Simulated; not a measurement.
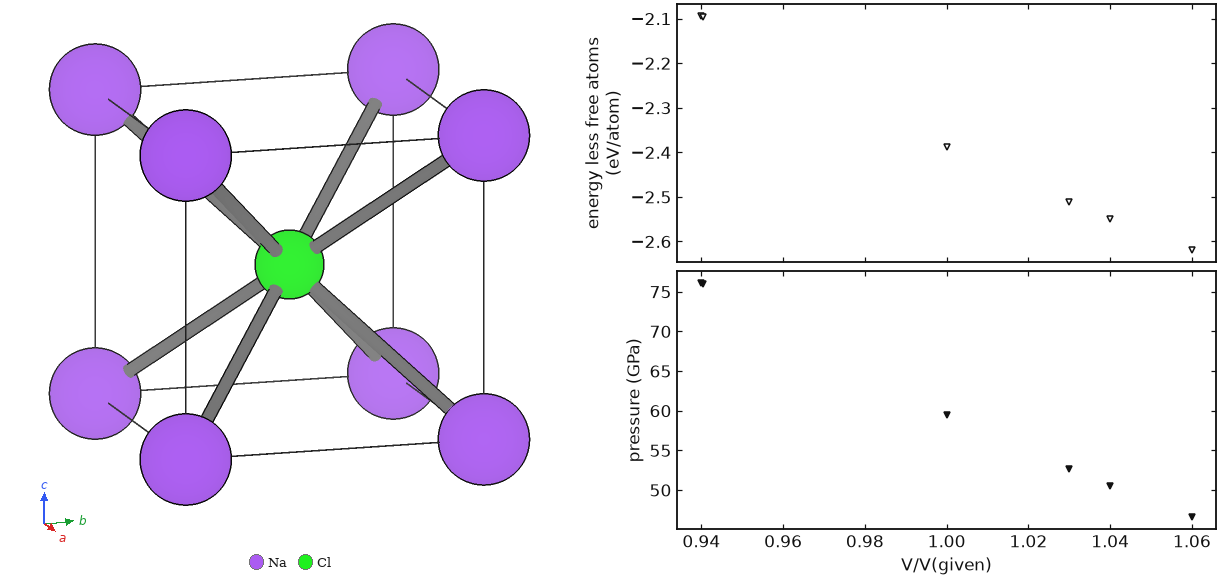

Plotted: energy less free atoms and pressure against V/V(given) for NaCl, space group Pm-3m (No. 221). The conventional cell is drawn beside the plot.

The given structure:
```cif
data_structure
_symmetry_space_group_name_H-M 'P 1'
_symmetry_Int_Tables_number 1
_cell_length_a 2.8600
_cell_length_b 2.8600
_cell_length_c 2.8600
_cell_angle_alpha 90.000
_cell_angle_beta 90.000
_cell_angle_gamma 90.000
_cell_volume 23.39
loop_
_atom_site_label
_atom_site_type_symbol
_atom_site_fract_x
_atom_site_fract_y
_atom_site_fract_z
_atom_site_occupancy
Na1 Na 0.00000 0.00000 0.00000 1
Cl1 Cl 0.50000 0.50000 0.50000 1
```

Computed with an electronic-structure code: periodic Kohn-Sham DFT of a crystal at fixed atoms, scaled to the stated factor times the given cell; pressure positive in compression, energy less spherical unpolarised free atoms. Level: PBEsol.

method all-electron LAPW; relativity scalar; k mesh 8×8×8; occupations Fermi–Dirac; smearing width 0.02 eV; basis error target 0.25 (meV/atom); nucleus Gaussian.

V(given) is 11.70 Å³/atom.

The points at V/V(given) 0.9700, 0.9800 and 1.0100 are left out of the plot. What values does the calculation give there?

```tsv
V/V(given)	energy less free atoms (eV/atom)	pressure (GPa)
0.9700	-2.2502	67.2
0.9800	-2.2983	64.5
1.0100	-2.4313	57.1
```

Note: the volumes run don't bracket the minimum of the energy, so any equilibrium value is extrapolated.

Run times: 9 timed runs behind this (inputs of 2 atoms) took 2.4 to 6.7 s of wall time each (median 3.3 s), on one thread of Intel Xeon 6975P-C (Granite Rapids). Launch command: `dft run input.yaml --threads 1 --pin off --max-ram 3072MiB --backend cpu --events-out ev --progress --plain --runs-dir out`. The hosts were shared, so the times are rough. The program was a development build.
